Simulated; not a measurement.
# Na2H4Pt: the cell at several levels of theory

Aim: relax the published phase of Na2H4Pt (I4/mmm) with PBE and r2SCAN and see how far the functionals disagree on the cell.

Program: an electronic-structure code. PAW datasets, plane waves, zero pressure. No spin polarisation and no zero-point or thermal motion.

## 1. The structure to begin with

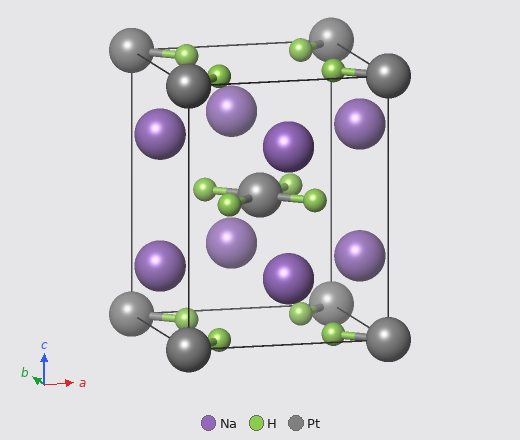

The cell seen slightly off an axis (sodium purple, hydrogen green, platinum grey). The conventional cell is drawn.

Structure file:

```xyz
7
Lattice="-2.6350 2.6350 3.4000 2.6350 -2.6350 3.4000 2.6350 2.6350 -3.4000" Properties=species:S:1:pos:R:3 pbc="T T T"
Na    0.0000    2.6350    1.7000
Na    2.6350    0.0000    1.7000
H     1.1278    1.1278    0.0000
H     1.5072   -1.5072    3.4000
H     1.5072    1.5072    3.4000
H    -1.5072    1.5072    3.4000
Pt    0.0000    0.0000    0.0000
```

## 2. Relaxation with PBE

input.yaml

```yaml
crystal:
  lattice:
    - [-2.635, 2.635, 3.4]
    - [2.635, -2.635, 3.4]
    - [2.635, 2.635, -3.4]
  atoms:
    - { symbol: Na, position: [0.75, 0.25, 0.5] }
    - { symbol: Na, position: [0.25, 0.75, 0.5] }
    - { symbol: H, position: [0.214, 0.214, 0.428] }
    - { symbol: H, position: [0.214, 0.786, 0.0] }
    - { symbol: H, position: [0.786, 0.786, 0.572] }
    - { symbol: H, position: [0.786, 0.214, 0.0] }
    - { symbol: Pt, position: [0.0, 0.0, 0.0] }
kpoints:
  mp_grid: { grid: [6, 6, 6] }
hamiltonian:
  xc: pbe
scf:
  occupations: { method: fermi_dirac, width: 0.02 }
relax:
  f_tol: 0.005
  cell: {}
output:
  write_density: true
  write_potential: true
  elf: true
  volumetric_format: npy
```

The run is started by

```bash
> dft run input.yaml --threads 2 --pin off --max-ram 20275MiB --backend cpu --events-out ev --progress --plain --runs-dir out
```

The program printed:

```text
Engine: dft, x86_64-unknown-linux-gnu
Pseudopotentials: kind: paw
Pseudopotential: Na, paw, valence charge 9, recommended cutoff 420 eV (normal), Na.paw
Pseudopotential: H, paw, valence charge 1, recommended cutoff 420 eV (normal), H.paw
Pseudopotential: Pt, paw, valence charge 18, recommended cutoff 420 eV (normal), Pt.paw
Functional definition: PBE
  parameter kappa = 0.804
  parameter beta = 0.06672455060314922
  exchange = pbe_x(kappa = kappa, mu = beta*pi^2/3)
  correlation = pbe_c(beta = beta)
Crystal: 7 atoms, lattice volume = 94.428 Å³
Basis set: ecut = 420 eV, 1819 PW (Γ), exchange–correlation on 72×72×72 points (8 copies of the dense FFT grid, shifted against one another)
Bands: 27, of which v1, the nominal top of the filled ones, is band 20 counted from 1 (19 counted from 0)
Symmetry: 16 space group operations
Space group: I4/mmm (ITA 139), of the structure as read, at distance tolerance 4.6e-5 Å
k-points: 30 of 216
Non-local potential: Na, projectors of the file, l = 0: 3, l = 1: 2, l = 2: 1
Non-local potential: H, projectors of the file, l = 0: 2, l = 1: 1
Non-local potential: Pt, projectors of the file, l = 0: 3, l = 1: 2, l = 2: 2, l = 3: 1
PAW form: soft (Blöchl's): semilocal exchange-correlation on the pseudo side does not see the compensation charge
PAW one-centre angular grid: Na, 110 points (default); XC on 64 Gauss nodes
PAW one-centre angular grid: H, 110 points (default); XC on 64 Gauss nodes
PAW one-centre angular grid: Pt, 590 points (default); XC on 64 Gauss nodes
Initial density: superposition of atomic densities (neutral atoms: chi_scale 0, normalization atom), corrected by the library's trained network
Initial wavefunctions: pseudopotential atomic-orbital guess
Functional: x = pbe(κ = 0.804, μ = 0.2195149727645171), c = pbe(β = 0.06672455060314922)
SCF iter   1: F=—  HF=-15561.811581 eV  |F-HF|=—  |Δ(HF+E_count)|=         —  Δρ=7.32e-4  dr2=3.61e-4  ethr=1.77e-3  ⟨swp⟩=6.2  Hψ=3459  notcnv=0  defer=1
preconditioner: auto → none  [insulator: Δε(μ)=2.142 eV  Ē_g=9.567 eV  σ=0.020 eV  W_gap=1.00  n_scr=14 (ndim 8)  ℏωp=15.3 eV  f_vac=0.126  D(μ)=0.00/eV (n_scr^D=0)  ε∞_Penn≈3.6]
SCF iter   2: F=—  HF=-15561.813396 eV  |F-HF|=—  |Δ(HF+E_count)|=   1.81e-3  Δρ=5.28e-4  dr2=2.50e-4  ethr=9.04e-7  ⟨swp⟩=3.0  Hψ=2003  notcnv=0  defer=71
SCF iter   3: F=—  HF=-15561.813420 eV  |F-HF|=—  |Δ(HF+E_count)|=   2.42e-5  Δρ=2.92e-4  dr2=2.23e-5  ethr=6.24e-7  ⟨swp⟩=2.0  Hψ=978  notcnv=0  defer=71
SCF iter   4: F=—  HF=-15561.813591 eV  |F-HF|=—  |Δ(HF+E_count)|=   1.71e-4  Δρ=7.60e-5  dr2=2.35e-6  ethr=5.57e-8  ⟨swp⟩=2.9  Hψ=1405  notcnv=0  defer=71
SCF iter   5: F=—  HF=-15561.813601 eV  |F-HF|=—  |Δ(HF+E_count)|=   9.92e-6  Δρ=2.77e-5  dr2=4.87e-7  ethr=5.88e-9  ⟨swp⟩=2.0  Hψ=978  notcnv=0  defer=71
SCF iter   6: F=-15561.813601 eV  HF=-15561.813601 eV  |F-HF|=7.22e-9  |Δ(HF+E_count)|=   6.51e-8  Δρ=2.51e-6  dr2=3.26e-9  ethr=2.50e-10  ⟨swp⟩=6.2  Hψ=4806  notcnv=0
SCF 1 converged in 6 iterations: F = -15561.813601 eV  dr2 = 3.26e-9
relax step   1: F+E_penalty+E_count = -15561.81360135 eV  Δ(F+E_penalty+E_count) = +0.000e0 eV  max|allowed force component| = 7.686e-1 eV/Å  Δτ_max = 0.0000 Å  P = +3.546 GPa  Ω = 94.428 Å³  (6 SCF iters, dr2 threshold 1.00e-7 eV, accepted)
Crystal: 7 atoms, lattice volume = 93.288 Å³
Initial density: handed on by an earlier stage of this run
Initial wavefunctions: those handed on with the density
iter 1 solved again at ethr=1.80e-4 eV; its pass at ethr=3.10e-3 eV (dr2=7.19e-2 eV) is discarded
SCF iter   1: F=—  HF=-15561.952552 eV  |F-HF|=—  |Δ(HF+E_count)|=         —  Δρ=8.10e-3  dr2=6.75e-2  ethr=1.80e-4  ⟨swp⟩=1.2  Hψ=4100  notcnv=0
preconditioner: auto → none  [insulator: Δε(μ)=2.037 eV  Ē_g=9.290 eV  σ=0.020 eV  W_gap=1.00  n_scr=14 (ndim 8)  ℏωp=15.4 eV  f_vac=0.102  D(μ)=0.00/eV (n_scr^D=0)  ε∞_Penn≈3.7]
SCF iter   2: F=—  HF=-15561.946521 eV  |F-HF|=—  |Δ(HF+E_count)|=   6.03e-3  Δρ=5.96e-3  dr2=4.12e-2  ethr=1.69e-4  ⟨swp⟩=2.5  Hψ=1284  notcnv=0
SCF iter   3: F=—  HF=-15561.937984 eV  |F-HF|=—  |Δ(HF+E_count)|=   8.54e-3  Δρ=2.47e-3  dr2=3.55e-3  ethr=1.03e-4  ⟨swp⟩=2.0  Hψ=1323  notcnv=0  defer=58
SCF iter   4: F=—  HF=-15561.937673 eV  |F-HF|=—  |Δ(HF+E_count)|=   3.11e-4  Δρ=7.02e-4  dr2=1.75e-4  ethr=8.87e-6  ⟨swp⟩=1.9  Hψ=1011  notcnv=0  defer=60
SCF iter   5: F=—  HF=-15561.937723 eV  |F-HF|=—  |Δ(HF+E_count)|=   4.97e-5  Δρ=9.54e-5  dr2=5.00e-6  ethr=4.37e-7  ⟨swp⟩=1.9  Hψ=811  notcnv=0  defer=60
SCF iter   6: F=-15561.937723 eV  HF=-15561.937723 eV  |F-HF|=2.92e-8  |Δ(HF+E_count)|=   4.95e-7  Δρ=1.09e-5  dr2=9.25e-8  ethr=1.75e-9  ⟨swp⟩=9.0  Hψ=5302  notcnv=0
SCF 2 converged in 6 iterations: F = -15561.937723 eV  dr2 = 9.25e-8
relax step   2: F+E_penalty+E_count = -15561.93772301 eV  Δ(F+E_penalty+E_count) = -1.241e-1 eV  max|allowed force component| = 1.096e-1 eV/Å  Δτ_max = 0.0724 Å  P = -0.427 GPa  Ω = 93.288 Å³  energy of the carried Pulay correction = +7.140e-4 eV  (6 SCF iters, dr2 threshold 7.00e-7 eV, accepted)
Crystal: 7 atoms, lattice volume = 93.725 Å³
iter 1 solved again at ethr=5.65e-6 eV; its pass at ethr=3.10e-3 eV (dr2=2.26e-3 eV) is discarded
SCF iter   1: F=—  HF=-15561.941320 eV  |F-HF|=—  |Δ(HF+E_count)|=         —  Δρ=1.39e-3  dr2=2.33e-3  ethr=5.65e-6  ⟨swp⟩=1.7  Hψ=3333  notcnv=0
preconditioner: auto → none  [insulator: Δε(μ)=2.173 eV  Ē_g=9.431 eV  σ=0.020 eV  W_gap=1.00  n_scr=14 (ndim 8)  ℏωp=15.3 eV  f_vac=0.106  D(μ)=0.00/eV (n_scr^D=0)  ε∞_Penn≈3.6]
SCF iter   2: F=—  HF=-15561.941133 eV  |F-HF|=—  |Δ(HF+E_count)|=   1.87e-4  Δρ=1.11e-3  dr2=1.54e-3  ethr=5.65e-6  ⟨swp⟩=2.0  Hψ=1255  notcnv=0
SCF iter   3: F=—  HF=-15561.940805 eV  |F-HF|=—  |Δ(HF+E_count)|=   3.28e-4  Δρ=4.02e-4  dr2=9.02e-5  ethr=3.86e-6  ⟨swp⟩=2.0  Hψ=1107  notcnv=0
SCF iter   4: F=—  HF=-15561.940804 eV  |F-HF|=—  |Δ(HF+E_count)|=   9.41e-7  Δρ=9.77e-5  dr2=3.37e-6  ethr=2.25e-7  ⟨swp⟩=1.9  Hψ=879  notcnv=0
SCF iter   5: F=-15561.940805 eV  HF=-15561.940805 eV  |F-HF|=1.72e-8  |Δ(HF+E_count)|=   1.26e-6  Δρ=9.87e-6  dr2=5.61e-8  ethr=1.75e-9  ⟨swp⟩=8.0  Hψ=4591  notcnv=0
SCF 3 converged in 5 iterations: F = -15561.940805 eV  dr2 = 5.61e-8
relax step   3: F+E_penalty+E_count = -15561.94080520 eV  Δ(F+E_penalty+E_count) = -3.082e-3 eV  max|allowed force component| = 1.623e-2 eV/Å  Δτ_max = 0.0120 Å  P = -0.067 GPa  Ω = 93.725 Å³  energy of the carried Pulay correction = +4.395e-4 eV  (5 SCF iters, dr2 threshold 7.00e-7 eV, accepted)
Crystal: 7 atoms, lattice volume = 93.787 Å³
iter 1 solved again at ethr=2.33e-7 eV; its pass at ethr=3.10e-3 eV (dr2=9.30e-5 eV) is discarded
SCF iter   1: F=—  HF=-15561.940856 eV  |F-HF|=—  |Δ(HF+E_count)|=         —  Δρ=2.82e-4  dr2=8.62e-5  ethr=2.33e-7  ⟨swp⟩=2.0  Hψ=3884  notcnv=0
preconditioner: auto → none  [insulator: Δε(μ)=2.157 eV  Ē_g=9.415 eV  σ=0.020 eV  W_gap=1.00  n_scr=14 (ndim 8)  ℏωp=15.3 eV  f_vac=0.107  D(μ)=0.00/eV (n_scr^D=0)  ε∞_Penn≈3.7]
SCF iter   2: F=—  HF=-15561.940863 eV  |F-HF|=—  |Δ(HF+E_count)|=   7.06e-6  Δρ=2.20e-4  dr2=5.72e-5  ethr=2.16e-7  ⟨swp⟩=2.0  Hψ=1050  notcnv=0
SCF iter   3: F=—  HF=-15561.940850 eV  |F-HF|=—  |Δ(HF+E_count)|=   1.35e-5  Δρ=8.66e-5  dr2=4.29e-6  ethr=1.43e-7  ⟨swp⟩=2.0  Hψ=1049  notcnv=0
SCF iter   4: F=—  HF=-15561.940847 eV  |F-HF|=—  |Δ(HF+E_count)|=   3.15e-6  Δρ=2.20e-5  dr2=1.77e-7  ethr=1.07e-8  ⟨swp⟩=1.9  Hψ=912  notcnv=0
SCF iter   5: F=-15561.940847 eV  HF=-15561.940847 eV  |F-HF|=2.69e-9  |Δ(HF+E_count)|=   3.83e-8  Δρ=2.91e-6  dr2=5.71e-9  ethr=5.67e-11  ⟨swp⟩=7.0  Hψ=4116  notcnv=0
SCF 4 converged in 5 iterations: F = -15561.940847 eV  dr2 = 5.71e-9
relax step   4: F+E_penalty+E_count = -15561.94084686 eV  Δ(F+E_penalty+E_count) = -4.166e-5 eV  max|allowed force component| = 4.546e-4 eV/Å  Δτ_max = 0.0025 Å  P = +0.001 GPa  Ω = 93.787 Å³  energy of the carried Pulay correction = +4.004e-4 eV  (5 SCF iters, dr2 threshold 2.27e-8 eV, accepted)
Initial wavefunctions: pseudopotential atomic-orbital guess (no wavefunctions were taken with the density)
iter 1 solved again at ethr=1.32e-7 eV; its pass at ethr=3.10e-3 eV (dr2=5.28e-5 eV) is discarded
SCF iter   1: F=—  HF=-15561.940340 eV  |F-HF|=—  |Δ(HF+E_count)|=         —  Δρ=6.25e-5  dr2=1.38e-7  ethr=1.32e-7  ⟨swp⟩=3.0  Hψ=5404  notcnv=0
preconditioner: auto → none  [insulator: Δε(μ)=2.152 eV  Ē_g=9.411 eV  σ=0.020 eV  W_gap=1.00  n_scr=14 (ndim 8)  ℏωp=15.3 eV  f_vac=0.107  D(μ)=0.00/eV (n_scr^D=0)  ε∞_Penn≈3.7]
SCF iter   2: F=—  HF=-15561.940447 eV  |F-HF|=—  |Δ(HF+E_count)|=   1.07e-4  Δρ=3.17e-5  dr2=7.06e-8  ethr=3.45e-10  ⟨swp⟩=2.1  Hψ=1333  notcnv=0
SCF iter   3: F=—  HF=-15561.940473 eV  |F-HF|=—  |Δ(HF+E_count)|=   2.60e-5  Δρ=1.53e-5  dr2=5.62e-8  ethr=1.77e-10  ⟨swp⟩=2.0  Hψ=1050  notcnv=0
SCF iter   4: F=—  HF=-15561.940480 eV  |F-HF|=—  |Δ(HF+E_count)|=   6.68e-6  Δρ=8.40e-7  dr2=6.08e-10  ethr=1.41e-10  ⟨swp⟩=2.0  Hψ=1050  notcnv=0
SCF iter   5: F=—  HF=-15561.940480 eV  |F-HF|=—  |Δ(HF+E_count)|=  8.73e-11  Δρ=3.91e-7  dr2=8.98e-11  ethr=1.52e-12  ⟨swp⟩=2.7  Hψ=1246  notcnv=0
SCF iter   6: F=-15561.940480 eV  HF=-15561.940480 eV  |F-HF|=9.09e-12  |Δ(HF+E_count)|=  4.46e-10  Δρ=4.84e-8  dr2=1.30e-12  ethr=1.00e-12  ⟨swp⟩=6.0  Hψ=3168  notcnv=0
SCF 5 converged in 6 iterations: F = -15561.940480 eV  dr2 = 1.30e-12
relax step   5: F+E_penalty+E_count = -15561.94047996 eV  Δ(F+E_penalty+E_count) = +3.669e-4 eV  max|allowed force component| = 5.578e-4 eV/Å  Δτ_max = 0.0000 Å  P = -0.005 GPa  Ω = 93.787 Å³  stress off target by 1.44e-2 GPa  SCF on the basis re-selected at this cell (its energy is not comparable with the rows above)  (6 SCF iters)
basis re-selected at this cell: Δ(F+E_penalty+E_count) = +3.669e-4 eV, ΔP = -0.006 GPa vs the last step (what re-selecting the basis moved, of the pressure what is left beyond the Pulay correction that the steps carried, after the strain that the cell walked since its last selection, with what the two solves' SCF thresholds leave and, on support functions, any second-order correction that the steps lacked; it is no measure of the basis error at this ecutwfc). This SCF's stress stands 1.44e-2 GPa from its target on what of the cell is left free (relax.cell.stress_tol is 5.00e-2 GPa) and its largest allowed force component is 5.58e-4 eV/Å (relax.f_tol is 5.00e-3 eV/Å): within both
SCF converged after 6 iterations
Free energy (F): -15561.940480 eV
Harris-Foulkes:  -15561.940480 eV  (|F-HF|=9.09e-12)
Internal energy: -15561.940480 eV  (E = F + TS)
E sigma→0 (E₀):  -15561.940480 eV
Fermi energy:    3.864105 eV
--- Per-component energies (eV) ---
  E_band       = -877.201333
  E_kinetic    = 935.199487
  E_local      = -5717.668596  (includes V_loc(G=0)·N_el)
  E_nonlocal   = 433.326280
  E_hartree    = 2146.987727
  E_xc         = -377.266035
  E_vxc        = -451.348829  (∫ρ·V_xc dr)
  E_paw        = -9981.929538  (= ΣΔE_a)
  E_vpaw       = -370.679992  (= ΣTr[D̂ρ^β])
  E_aug_tail   = -0.005169  (compensation charges beyond the density's cutoff)
  E_ewald      = -3000.584636
  E_smearing   = -0.000000  (= −TS)
  E_closure    = -0.000000  (closes the sum)
  Σ components = -15561.940480   (vs F -15561.940480, Δ=0.00e0)
--- Forces (eV/Å), atoms counted from 1 ---
  atom   1  Na     0.00000000    -0.00000000     0.00000000
  atom   2  Na     0.00000000     0.00000000     0.00000000
  atom   3  H      0.00055775     0.00055775     0.00000000
  atom   4  H     -0.00055775     0.00055775    -0.00000000
  atom   5  H     -0.00055775    -0.00055775    -0.00000000
  atom   6  H      0.00055775    -0.00055775    -0.00000000
  atom   7  Pt    -0.00000000     0.00000000     0.00000000
  max |Σ_I F_I| component: 3.25e-19 eV/Å
--- Stress (GPa, compression-positive) ---
       -0.001048      -0.000000       0.000000
       -0.000000      -0.001048      -0.000000
        0.000000       0.000000      -0.014382
  P = ⅓ Tr σ = -0.0055 GPa (-0.055 kbar)
--- Band table (eV; the first three rows and the last of 30) ---
  k-point 0: bands = ["-93.4742", "-47.9035", "-47.9035", "-47.3126", "-47.2336", "-47.2296", "-19.1752", "-19.1594", "-19.1594", "-19.1471", "-19.1471", "-19.1246", "-3.0307", "-1.5419", "1.6157", "2.0302", "2.0302", "2.1691", "2.1769", "2.1769", "9.1568", "9.3010", "9.4372", "10.8594", "11.5820", "11.5820", "11.5986"]
  k-point 1: bands = ["-93.4742", "-47.9036", "-47.9035", "-47.3126", "-47.2333", "-47.2298", "-19.1759", "-19.1597", "-19.1545", "-19.1530", "-19.1468", "-19.1243", "-2.8228", "-1.5827", "1.5407", "1.6116", "1.9975", "2.0844", "2.1089", "2.5698", "8.3428", "8.4436", "9.7743", "10.9378", "11.2040", "11.8079", "11.9643"]
  k-point 2: bands = ["-93.4742", "-47.9039", "-47.9035", "-47.3126", "-47.2327", "-47.2301", "-19.1775", "-19.1648", "-19.1605", "-19.1461", "-19.1447", "-19.1236", "-2.3247", "-1.6630", "0.9519", "1.6399", "1.9319", "1.9387", "2.2041", "2.5726", "7.0301", "7.4472", "10.2985", "10.7901", "12.1300", "12.9167", "12.9634"]
  k-point 29: bands = ["-93.4742", "-47.9036", "-47.9036", "-47.3154", "-47.2322", "-47.2281", "-19.1835", "-19.1669", "-19.1669", "-19.1417", "-19.1417", "-19.1214", "-2.2646", "-1.3812", "1.4336", "1.4659", "1.4659", "2.2652", "2.2652", "2.7464", "4.9206", "7.3228", "9.0659", "10.2414", "13.3469", "13.3469", "13.5838"]
--- Relaxed structure (4 steps of the walk, 4 accepted, 1 SCFs on fresh bases) ---
  F+E_penalty+E_count = -15561.94047996 eV   max|allowed force component| = 5.578e-4 eV/Å   (the final SCF, on the basis selected at the relaxed cell)
  cell:  # Å, volume = 93.7873 Å³
    - [-2.6390829841237333, 2.6390829841237333, 3.3664935333838604]
    - [2.6390829841237333, -2.6390829841237333, 3.3664935333838604]
    - [2.6390829841237333, 2.6390829841237333, -3.3664935333838604]
  atoms:
    - { symbol: Na, position: [0.75, 0.25, 0.5] }
    - { symbol: Na, position: [0.25, 0.75, 0.5] }
    - { symbol: H, position: [0.22177320711903872, 0.22177320711903872, 0.44354641423807745] }
    - { symbol: H, position: [0.2217732071190387, 0.7782267928809613, 0.0] }
    - { symbol: H, position: [0.7782267928809613, 0.7782267928809613, 0.5564535857619224] }
    - { symbol: H, position: [0.7782267928809613, 0.2217732071190387, 0.0] }
    - { symbol: Pt, position: [-4.232179800431356e-19, -4.702422000479257e-20, -4.702422000479279e-19] }
```

Wall time 6.1 s (2 threads of AMD EPYC 7R13 (Zen 3), shared host); peak memory 0.63 GiB.

Ionic steps:

| step | energy change (meV/atom) | largest force (eV/Å) | pressure (GPa) | volume (Å³/atom) |
| --- | --- | --- | --- | --- |
| 1 | 0.0 | 0.7686 | 3.55 | 13.490 |
| 2 | -17.7 | 0.1096 | -0.43 | 13.327 |
| 3 | -18.2 | 0.0162 | -0.07 | 13.389 |
| 4 | -18.2 | 0.0005 | 0.00 | 13.398 |
| 5 | -18.1 | 0.0006 | -0.01 | 13.398 |

Step 5 solves the same cell on a plane-wave basis chosen anew, so the energy can jump there without a move.

The table lists every geometry solved, with passes on a fresh basis, whose energies don't compare exactly with the rows above.

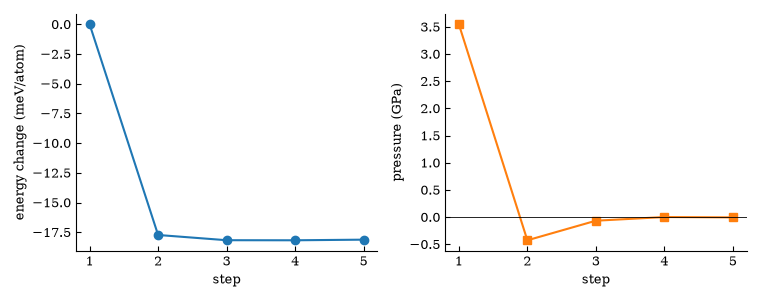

How energy and pressure fell into place.

```
                       before   after   change
                a (Å)   5.270   5.278  +0.15 %
                c (Å)   6.800   6.733  -0.99 %
     volume (Å³/atom)  13.490  13.398  -0.68 %
shortest distance (Å)   1.595   1.655  +3.79 %
          space group  I4/mmm  I4/mmm     same
```

Axes a, b and c in the maps are those of this run's conventional cell (a, b, c = 5.278, 5.278, 6.733 Å).

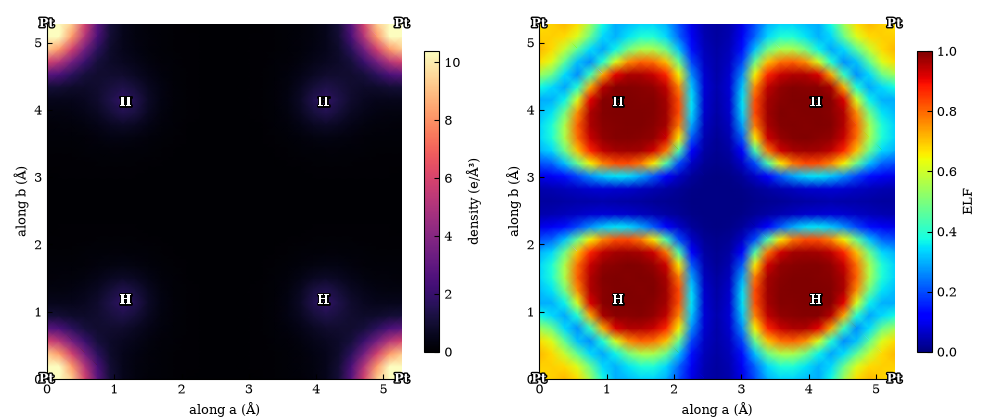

Density (left) and ELF (right) in a lattice plane of the grid's cell (edges 5.28 and 5.28 Å, at 0.000 of the third edge), which holds H and Pt. Only atoms in the plane are labelled; the density scale stops at 10.38 e/Å³. Both are smooth fields of the valence electrons: close to the nuclei they are not physical.

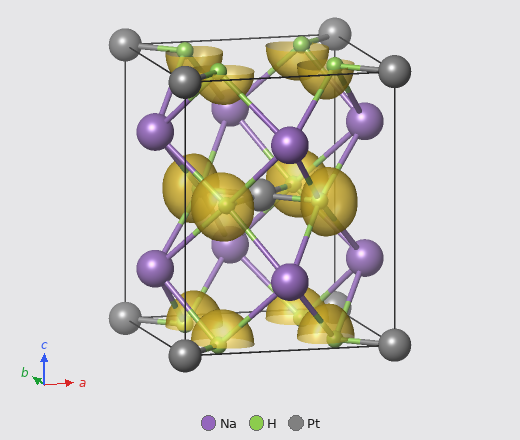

Surface of ELF = 0.85, drawn in one cell.

The highest ELF values outside the cores: 1.00 at H.

[end of part 1 of 2]
